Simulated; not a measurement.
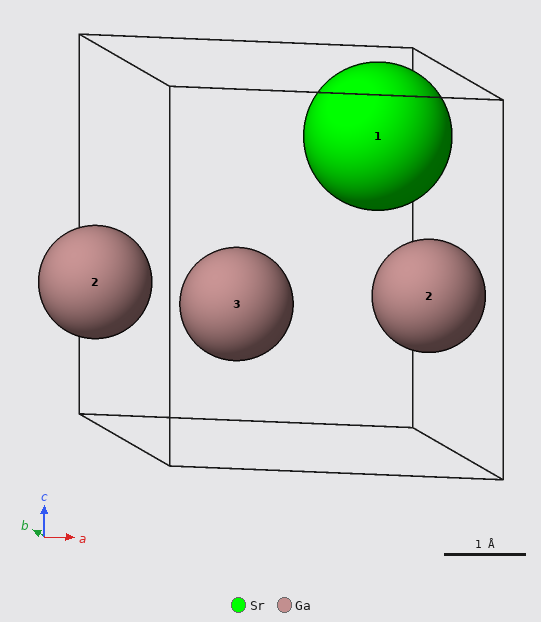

**Figure 1.** The structure as given in the input (spheres-only view of the cell of the calculation, seen slightly off an axis; atoms are numbered from 1 in the order of the input).

Single-point calculation, with input and output: SrGa$_{2}$

System: SrGa$_{2}$ (P6/mmm, 3 atoms in the cell).
Method: DFT LDA, scalar-relativistic, plane waves, PAW, no spin polarisation.

The structure derives from a Materials Project entry. It belongs to a series of runs on one base structure; here: as before, with the keys of group mesh set back to the reference's. Figures and captions count atoms from 1; the log counts them from 0 in places.

Input
```yaml
crystal:
  lattice:
    - [4.3078587094, 0.0, 0.0]
    - [-2.1539293547, 3.7307150782, 0.0]
    - [0.0, 0.0, 4.80054429]
  atoms:
    - { symbol: Sr, position: [0.676, 0.191, 0.867] }
    - { symbol: Ga, position: [1.0093333333, 0.8576666667, 1.367] }
    - { symbol: Ga, position: [1.3426666667, 0.5243333333, 1.367] }
basis:
  ecutwfc: 420
kpoints:
  mp_grid: { grid: [6, 6, 4] }
hamiltonian:
  xc: pw92
scf:
  occupations: { method: gaussian, width: 0.1 }
  max_iter: 81
output:
  forces: true
  stress: true
  eigenvalues: true
```

Run on 1 thread of an x86-64 CPU, shared host.

Command:
```bash
dft run input.yaml --threads 1 --pin off --max-ram 1331MiB --backend cpu --events-out ev --progress --plain --runs-dir out
```

The program's output
```
Engine: dft, x86_64-unknown-linux-gnu
Pseudopotentials: kind: paw
Pseudopotential: Sr, paw, valence charge 10, recommended cutoff 420 eV (normal), Sr.paw
Pseudopotential: Ga, paw, valence charge 13, recommended cutoff 420 eV (normal), Ga.paw
Functional definition: SPW92
  exchange = slater_x
  correlation = pw_c
Crystal: 3 atoms, lattice volume = 77.151 Å³
Basis set: ecut = 420 eV, 1499 PW (Γ)
Bands: 22, of which v1, the nominal top of the filled ones, is band 18 counted from 1 (17 counted from 0)
Symmetry: 24 space group operations
Space group: P6/mmm (ITA 191), of the structure as read, at distance tolerance 4.3e-5 Å
k-points: 21 of 144
Non-local potential: Sr, projectors of the file, l = 0: 3, l = 1: 2, l = 2: 2
Non-local potential: Ga, projectors of the file, l = 0: 2, l = 1: 2, l = 2: 3, l = 3: 1
PAW form: soft (Blöchl's): semilocal exchange-correlation on the pseudo side does not see the compensation charge
PAW frozen core: Sr, regenerated for the run's functional, and the local potential with it (the file was generated under x = pbe(κ = 0.804, μ = 0.2195149727645171), c = pbe(β = 0.06672455060314922))
PAW frozen core: Ga, regenerated for the run's functional, and the local potential with it (the file was generated under x = pbe(κ = 0.804, μ = 0.2195149727645171), c = pbe(β = 0.06672455060314922))
PAW one-centre angular grid: Sr, 110 points (default); XC on 64 Gauss nodes
PAW one-centre angular grid: Ga, 590 points (default); XC on 64 Gauss nodes
Initial density: superposition of atomic densities (neutral atoms: chi_scale 0, normalization atom), corrected by the library's trained network
Initial wavefunctions: pseudopotential atomic-orbital guess
Functional: x = slater, c = lda
SCF iter   1: F=—  HF=-10859.839803 eV  |F-HF|=—  |Δ(HF+E_count)|=         —  Δρ=6.01e-3  dr2=2.38e-2  ethr=1.77e-3  ⟨swp⟩=6.9  Hψ=2440  notcnv=0
preconditioner: auto → Resta (q_TF=auto, 2.403 Å⁻¹)  ε∞=3.6  [insulator: Δε(μ)=0.197 eV  Ē_g=15.222 eV  σ=0.100 eV  W_gap=0.60  n_scr=20 (ndim 8)  ℏωp=24.7 eV  f_vac=0.000  D(μ)=2.70/eV (n_scr^D=20)  ε∞_Penn≈3.6]
SCF iter   2: F=—  HF=-10859.834309 eV  |F-HF|=—  |Δ(HF+E_count)|=   5.49e-3  Δρ=2.87e-3  dr2=3.60e-3  ethr=6.62e-5  ⟨swp⟩=1.9  Hψ=687  notcnv=0
preconditioner: auto → Kerker (q_TF=auto, 2.403 Å⁻¹)  [metal: Δε(μ)=0.153 eV  Ē_g=15.203 eV  σ=0.100 eV  W_gap=0.50  n_scr=20 (ndim 8)  ℏωp=24.7 eV  f_vac=0.000  D(μ)=2.56/eV (n_scr^D=20)]
SCF iter   3: F=—  HF=-10859.833489 eV  |F-HF|=—  |Δ(HF+E_count)|=   8.20e-4  Δρ=7.00e-4  dr2=2.87e-4  ethr=1.00e-5  ⟨swp⟩=2.1  Hψ=559  notcnv=0
SCF iter   4: F=—  HF=-10859.833477 eV  |F-HF|=—  |Δ(HF+E_count)|=   1.22e-5  Δρ=1.94e-4  dr2=4.17e-5  ethr=7.98e-7  ⟨swp⟩=2.0  Hψ=760  notcnv=0
SCF iter   5: F=—  HF=-10859.833478 eV  |F-HF|=—  |Δ(HF+E_count)|=   1.67e-6  Δρ=1.09e-4  dr2=9.72e-6  ethr=1.16e-7  ⟨swp⟩=2.0  Hψ=749  notcnv=0
SCF iter   6: F=—  HF=-10859.833476 eV  |F-HF|=—  |Δ(HF+E_count)|=   2.05e-6  Δρ=2.95e-5  dr2=1.26e-6  ethr=2.70e-8  ⟨swp⟩=2.0  Hψ=734  notcnv=0
SCF iter   7: F=-10859.833476 eV  HF=-10859.833476 eV  |F-HF|=1.46e-8  |Δ(HF+E_count)|=   6.39e-8  Δρ=4.92e-6  dr2=3.90e-8  ethr=2.78e-10  ⟨swp⟩=5.0  Hψ=2434  notcnv=0
SCF 1 converged in 7 iterations: F = -10859.833476 eV  dr2 = 3.90e-8
  greatest PAW one-centre occupation: 0.994 electrons in one spin orbital (limit 2), on the Ga atom at site 2 (counted from 0), in its partial waves of l = 2
```

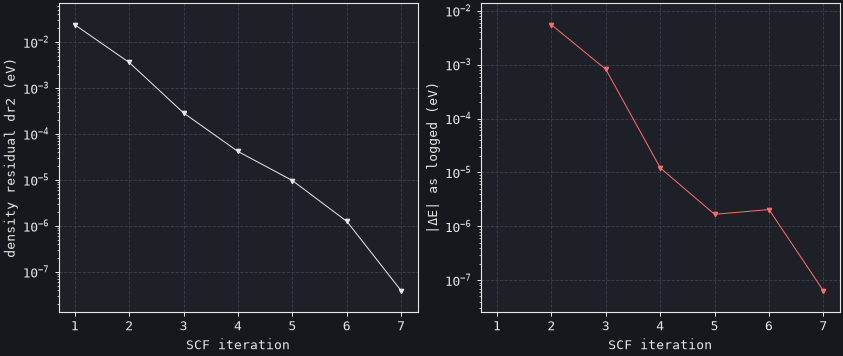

**Figure 2.** Convergence of the self-consistent field: density residual dr2 and size of the energy change against the SCF iteration. The residual falls at every step.

```
SCF converged after 7 iterations
Free energy (F): -10859.833476 eV
Harris-Foulkes:  -10859.833476 eV  (|F-HF|=1.46e-8)
Internal energy: -10859.820990 eV  (E = F + TS)
E sigma→0 (E₀):  -10859.827233 eV
Entropy (-TS):   -0.012486 eV (-4.162 meV/atom)
Fermi energy:    7.768433 eV
--- Per-component energies (eV) ---
  E_band       = -212.188447
  E_kinetic    = 477.283552
  E_local      = -4976.230505  (includes V_loc(G=0)·N_el)
  E_nonlocal   = 1054.147607
  E_hartree    = 2187.123968
  E_xc         = -309.763649
  E_vxc        = -279.556772  (∫ρ·V_xc dr)
  E_paw        = -6417.328774  (= ΣΔE_a)
  E_vpaw       = -862.079643  (= ΣTr[D̂ρ^β])
  E_aug_tail   = -0.000244  (compensation charges beyond the density's cutoff)
  E_ewald      = -2878.804041
  E_core_change = 3.751095  (= ΣΔE_core)
  E_smearing   = -0.012486  (= −TS)
  E_closure    = -0.000000  (closes the sum)
  Σ components = -10859.833476   (vs F -10859.833476, Δ=0.00e0)
--- Forces (eV/Å), atoms counted from 1 ---
  atom   1  Sr     0.00000000    -0.00000000     0.00000000
  atom   2  Ga     0.00000000    -0.00000000    -0.00000000
  atom   3  Ga     0.00000000     0.00000000     0.00000000
  max |Σ_I F_I| component: 7.40e-17 eV/Å
--- Stress (GPa, compression-positive) ---
       -3.244368      -0.000000       0.000000
       -0.000000      -3.244368       0.000000
        0.000000       0.000000      -2.951422
  P = ⅓ Tr σ = -3.1467 GPa (-31.467 kbar)
--- Band table (eV; the first three rows and the last of 21) ---
  k-point 0: bands = ["-27.5265", "-9.5795", "-9.5157", "-9.5157", "-6.9047", "-6.8183", "-6.8183", "-6.7969", "-6.7969", "-6.6417", "-6.6417", "-6.5708", "-6.5708", "-6.5390", "-1.1742", "7.0758", "7.9973", "7.9973", "8.1186", "8.8122", "12.0246", "12.0246"]
  k-point 1: bands = ["-27.5259", "-9.6152", "-9.5139", "-9.5139", "-6.9023", "-6.8182", "-6.8182", "-6.7980", "-6.7980", "-6.6446", "-6.6446", "-6.5678", "-6.5678", "-6.5374", "-0.9028", "5.2681", "8.2831", "8.2831", "9.0109", "10.0191", "10.6599", "10.6599"]
  k-point 2: bands = ["-27.5252", "-9.6503", "-9.5122", "-9.5122", "-6.8999", "-6.8181", "-6.8181", "-6.7990", "-6.7990", "-6.6472", "-6.6472", "-6.5650", "-6.5650", "-6.5358", "-0.5825", "4.2679", "8.7088", "8.7088", "9.2643", "10.1522", "10.1522", "10.7855"]
  k-point 20: bands = ["-27.5150", "-9.6258", "-9.6258", "-9.5967", "-7.0513", "-6.8828", "-6.8828", "-6.8425", "-6.6835", "-6.6835", "-6.5489", "-6.5489", "-6.5325", "-6.3580", "1.7876", "1.7876", "5.5060", "7.3192", "7.3192", "10.8928", "12.5615", "12.5615"]
```

Summary

```tsv
quantity	value
outcome	converged
space group (tolerance 0.01 Å)	P6/mmm (191)
electrons treated	36
free energy	−10859.8335 eV
Fermi energy	7.768 eV
gap on the k-point mesh	none (metallic)
pressure	−3.15 GPa
largest force (length of the vector)	under 0.001 eV/Å
wall time	8.7 s (CPU time 4.8 s; the host was busy)
peak memory	0.34 GiB
```
